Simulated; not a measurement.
# Al3GaN4: single-point calculation

- system: Al3GaN4 (8 atoms in the cell)
- method: DFT, PBE, plane waves, PAW, no spin polarisation

The structure derives from a Materials Project entry. The geometry comes from this level: r2SCAN. It belongs to a series of runs on one base structure; here: low cutoff and coarse mesh. Figures and captions count atoms from 1; the log counts them from 0 in places.

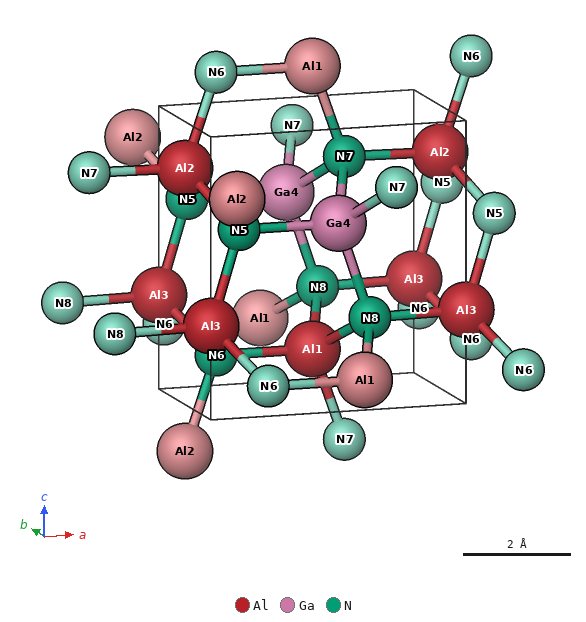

The structure as given in the input (ball-and-stick view of the cell of the calculation, seen slightly off an axis; neighbours outside the cell are drawn fainter; atoms are numbered from 1 in the order of the input). An atom can appear more than once, as a periodic image.

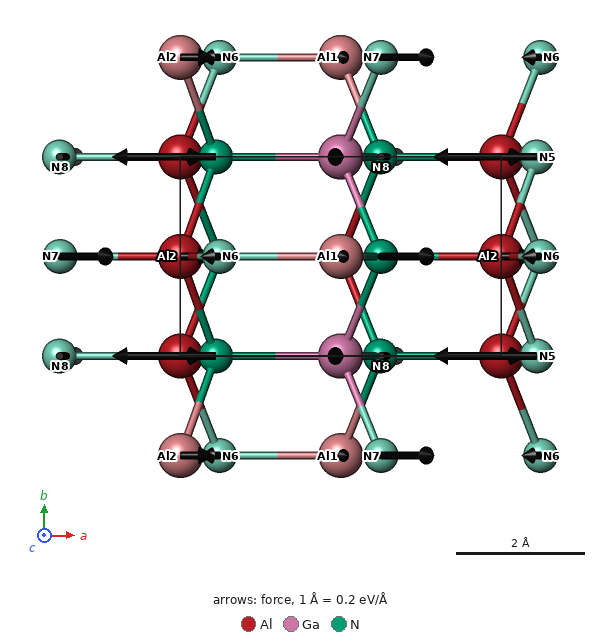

Forces on the atoms as black arrows (ball-and-stick view of the cell of the calculation, along the c axis; neighbours outside the cell are drawn fainter; atoms are numbered from 1 in the order of the input). The largest act on N5 (0.33 eV/Å); N7 (0.32 eV/Å); N8 (0.25 eV/Å); Al2 (0.11 eV/Å). The geometry is not a stationary point of this energy.

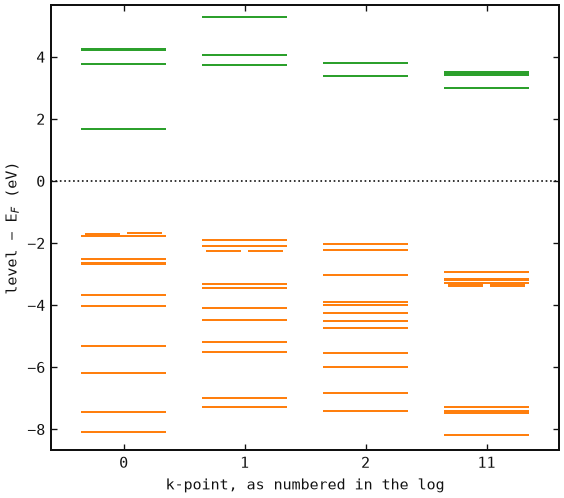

Kohn–Sham levels near the Fermi level (dotted) at the few k-points that the log prints; levels within 0.02 eV of each other stand side by side. Among these points the highest filled and lowest empty levels are 3.36 eV apart, which is the gap on the mesh.

These pictures come from the run below.

**Input**
```yaml
crystal:
  lattice:
    - [5.038168501, 0.0, 3.4343e-06]
    - [0.0, 3.1249684789, 0.0]
    - [-0.0033526402, 0.0, 5.4104366277]
  atoms:
    - { symbol: Al, position: [0.5002494132, 0.5, 0.1672663416] }
    - { symbol: Al, position: [0.0006703331, 0.5, 0.8349131031] }
    - { symbol: Al, position: [0.0010047833, 0.0, 0.3316322894] }
    - { symbol: Ga, position: [0.4994873073, 0.0, 0.6662044764] }
    - { symbol: "N", position: [0.1106972263, 0.0, 0.6663160725] }
    - { symbol: "N", position: [0.1226670623, 0.5, 0.1671271755] }
    - { symbol: "N", position: [0.6254040145, 0.5, 0.8406786881] }
    - { symbol: "N", position: [0.6234188601, 0.0, 0.3258628534] }
kpoints:
  mp_grid: { grid: [2, 4, 2] }
  band_path:
    path:
      - [0.0, 0.0, 0.0]
      - [0.0, 0.5, 0.0]
      - [0.0, 0.5, 0.5]
      - [0.0, 0.0, 0.5]
      - [-0.5, 0.0, 0.5]
      - [-0.5, 0.5, 0.5]
      - [-0.5, 0.5, 0.0]
      - [-0.5, 0.0, 0.0]
      - [0.0, -0.015625, 0.0]
    npoints: 1
hamiltonian:
  xc: pbe
scf:
  occupations: { method: fermi_dirac, width: 0.02 }
  n_extra_bands: 6
output:
  forces: true
  stress: true
  eigenvalues: true
basis:
  ecutwfc: 260
```

Run as:
```bash
dft run input.yaml --threads 2 --pin off --max-ram 3686MiB --backend cpu --events-out ev --progress --plain --runs-dir out
```

**What the program printed**
```
Warning: basis.ecutwfc = 260 eV is below the records' recommended 420 eV, and the density's cutoff is lower with it unless basis.ecutrho_ratio is high enough to keep the records' density cutoff: compare with a run at a higher cutoff
scf.n_extra_bands = 6 over 21 filled bands (N_el = 42.0): the run solves 27 bands
Engine: dft, aarch64-unknown-linux-gnu
Pseudopotentials: kind: paw
Pseudopotential: Al, paw, valence charge 3, recommended cutoff 420 eV (normal), Al.paw
Pseudopotential: Ga, paw, valence charge 13, recommended cutoff 420 eV (normal), Ga.paw
Pseudopotential: N, paw, valence charge 5, recommended cutoff 420 eV (normal), N.paw
Functional definition: PBE
  parameter kappa = 0.804
  parameter beta = 0.06672455060314922
  exchange = pbe_x(kappa = kappa, mu = beta*pi^2/3)
  correlation = pbe_c(beta = beta)
Crystal: 8 atoms, lattice volume = 85.183 Å³
Basis set: ecut = 260 eV, 819 PW (Γ), exchange–correlation on 54×36×60 points (8 copies of the dense FFT grid, shifted against one another)
Bands: 27, of which v1, the nominal top of the filled ones, is band 21 counted from 1 (20 counted from 0)
Symmetry: 2 space group operations
Space group: Pm (ITA 6), of the structure as read, at distance tolerance 4.4e-5 Å
k-points: 12 of 16
Non-local potential: Al, projectors of the file, l = 0: 2, l = 1: 2, l = 2: 1
Non-local potential: Ga, projectors of the file, l = 0: 2, l = 1: 2, l = 2: 3, l = 3: 1
Non-local potential: N, projectors of the file, l = 0: 2, l = 1: 2, l = 2: 1
PAW form: soft (Blöchl's): semilocal exchange-correlation on the pseudo side does not see the compensation charge
PAW one-centre angular grid: Al, 110 points (default); XC on 64 Gauss nodes
PAW one-centre angular grid: Ga, 590 points (default); XC on 64 Gauss nodes
PAW one-centre angular grid: N, 110 points (default); XC on 64 Gauss nodes
Initial density: superposition of atomic densities (neutral atoms: chi_scale 0, normalization atom), corrected by the library's trained network
Initial wavefunctions: pseudopotential atomic-orbital guess
Functional: x = pbe(κ = 0.804, μ = 0.2195149727645171), c = pbe(β = 0.06672455060314922)
SCF iter   1: F=—  HF=-6936.573813 eV  |F-HF|=—  |Δ(HF+E_count)|=         —  Δρ=2.27e-2  dr2=1.59e-1  ethr=1.77e-3  ⟨swp⟩=6.8  Hψ=1564  notcnv=0
preconditioner: auto → Resta (q_TF=auto, 2.425 Å⁻¹)  ε∞=4.4  [insulator: Δε(μ)=3.311 eV  Ē_g=14.116 eV  σ=0.020 eV  W_gap=1.00  n_scr=20 (ndim 8)  ℏωp=26.1 eV  f_vac=0.000  D(μ)=0.00/eV (n_scr^D=0)  ε∞_Penn≈4.4]
SCF iter   2: F=—  HF=-6936.479650 eV  |F-HF|=—  |Δ(HF+E_count)|=   9.42e-2  Δρ=1.02e-2  dr2=2.74e-2  ethr=3.78e-4  ⟨swp⟩=2.0  Hψ=723  notcnv=0  defer=20
SCF iter   3: F=—  HF=-6936.489550 eV  |F-HF|=—  |Δ(HF+E_count)|=   9.90e-3  Δρ=4.31e-3  dr2=5.81e-3  ethr=6.51e-5  ⟨swp⟩=2.4  Hψ=501  notcnv=0  defer=20
SCF iter   4: F=—  HF=-6936.490559 eV  |F-HF|=—  |Δ(HF+E_count)|=   1.01e-3  Δρ=9.43e-4  dr2=6.58e-4  ethr=1.38e-5  ⟨swp⟩=2.3  Hψ=586  notcnv=0  defer=20
SCF iter   5: F=—  HF=-6936.490296 eV  |F-HF|=—  |Δ(HF+E_count)|=   2.63e-4  Δρ=1.68e-4  dr2=2.70e-5  ethr=1.57e-6  ⟨swp⟩=2.0  Hψ=554  notcnv=0  defer=20
SCF iter   6: F=—  HF=-6936.489882 eV  |F-HF|=—  |Δ(HF+E_count)|=   4.14e-4  Δρ=7.80e-5  dr2=3.60e-6  ethr=6.43e-8  ⟨swp⟩=2.0  Hψ=556  notcnv=0  defer=20
SCF iter   7: F=—  HF=-6936.489881 eV  |F-HF|=—  |Δ(HF+E_count)|=   8.64e-7  Δρ=2.36e-5  dr2=5.94e-7  ethr=8.57e-9  ⟨swp⟩=2.0  Hψ=552  notcnv=0  defer=20
SCF iter   8: F=-6936.489881 eV  HF=-6936.489881 eV  |F-HF|=1.16e-8  |Δ(HF+E_count)|=   5.88e-8  Δρ=5.84e-6  dr2=3.74e-8  ethr=2.38e-10  ⟨swp⟩=9.3  Hψ=1279  notcnv=0
SCF 1 converged in 8 iterations: F = -6936.489881 eV  dr2 = 3.74e-8
  greatest PAW one-centre occupation: 0.994 electrons in one spin orbital (limit 2), on the Ga atom at site 3 (counted from 0), in its partial waves of l = 2
NSCF: frozen V_eff on 9 k-points
SCF converged after 8 iterations
Free energy (F): -6936.489881 eV
Harris-Foulkes:  -6936.489881 eV  (|F-HF|=1.16e-8)
Internal energy: -6936.489881 eV  (E = F + TS)
E sigma→0 (E₀):  -6936.489881 eV
Fermi energy:    9.627684 eV
--- Per-component energies (eV) ---
  E_band       = 21.880020
  E_kinetic    = 736.843889
  E_local      = -3162.653473  (includes V_loc(G=0)·N_el)
  E_nonlocal   = 640.093905
  E_hartree    = 1398.757223
  E_xc         = -438.204602
  E_vxc        = -463.077967  (∫ρ·V_xc dr)
  E_paw        = -3912.630214  (= ΣΔE_a)
  E_vpaw       = -526.822136  (= ΣTr[D̂ρ^β])
  E_aug_tail   = -0.013415  (compensation charges beyond the density's cutoff)
  E_ewald      = -2198.683196
  E_smearing   = -0.000000  (= −TS)
  E_closure    = -0.000000  (closes the sum)
  Σ components = -6936.489881   (vs F -6936.489881, Δ=0.00e0)
--- Forces (eV/Å), atoms counted from 1 ---
  atom   1  Al     0.02019029    -0.00000000     0.03589102
  atom   2  Al     0.10685961    -0.00000000     0.01150471
  atom   3  Al     0.07522167     0.00000000    -0.03276124
  atom   4  Ga    -0.04082632     0.00000000    -0.06750497
  atom   5  N     -0.32736284    -0.00000000     0.00590830
  atom   6  N     -0.06102924    -0.00000000     0.02492063
  atom   7  N      0.16774514    -0.00000000     0.26982830
  atom   8  N      0.05889025     0.00000000    -0.24777233
  max |Σ_I F_I| component: 3.11e-4 eV/Å
--- Stress (GPa, compression-positive) ---
        8.191676       0.000000      -0.004844
        0.000000      10.616018      -0.000000
       -0.004871      -0.000000       8.589498
  P = ⅓ Tr σ = 9.1324 GPa (91.324 kbar)
--- Band table (eV; the first three rows and the last of 12) ---
  k-point 0: bands = ["-7.6319", "-6.6038", "-6.5301", "-5.7532", "-5.6767", "-5.5997", "-5.3901", "-4.6810", "-4.2821", "1.5354", "2.1827", "3.4509", "4.2981", "5.6078", "5.9512", "6.9401", "6.9790", "7.1205", "7.8588", "7.9240", "7.9431", "11.3056", "13.4089", "13.8541", "13.8953", "15.5021", "17.8231"]
  k-point 1: bands = ["-7.1325", "-6.9034", "-6.4653", "-5.9211", "-5.7444", "-5.6524", "-5.5828", "-4.6484", "-4.3061", "2.3607", "2.6479", "4.1089", "4.4310", "5.1371", "5.5500", "6.1644", "6.3059", "7.3577", "7.3579", "7.5332", "7.7154", "13.3773", "13.6782", "14.9094", "15.3114", "15.7737", "16.1344"]
  k-point 2: bands = ["-7.1581", "-6.5567", "-6.3974", "-5.7459", "-5.6376", "-5.6244", "-5.0705", "-4.4820", "-4.1322", "2.2227", "2.7899", "3.6295", "4.0807", "4.8789", "5.1262", "5.3622", "5.6249", "5.7317", "6.5962", "7.3989", "7.5877", "13.0177", "13.4296", "15.5320", "15.9040", "16.2643", "16.8281"]
  k-point 11: bands = ["-6.7501", "-6.3078", "-6.1145", "-5.6949", "-5.6220", "-5.2111", "-4.8453", "-4.6633", "-4.1407", "1.4388", "2.1570", "2.2078", "2.3481", "6.2424", "6.2437", "6.2648", "6.2835", "6.3511", "6.4428", "6.4631", "6.6836", "12.6162", "13.0514", "13.0926", "13.1254", "15.7180", "16.8942"]
```

**Key numbers**

```tsv
quantity	value
outcome	converged
space group (tolerance 0.01 Å)	Pm (6)
electrons treated	42
free energy	−6936.4899 eV
Fermi energy	9.628 eV
gap on the k-point mesh	3.36 eV
pressure	9.13 GPa
largest force (length of the vector)	0.327 eV/Å
hardware	2 threads of Arm Neoverse V1, 24 GiB of memory available, shared host
wall time	1.6 s (CPU time 3 s)
peak memory	0.3 GiB
```

Warnings of the run: the cutoff is below the recommended one.
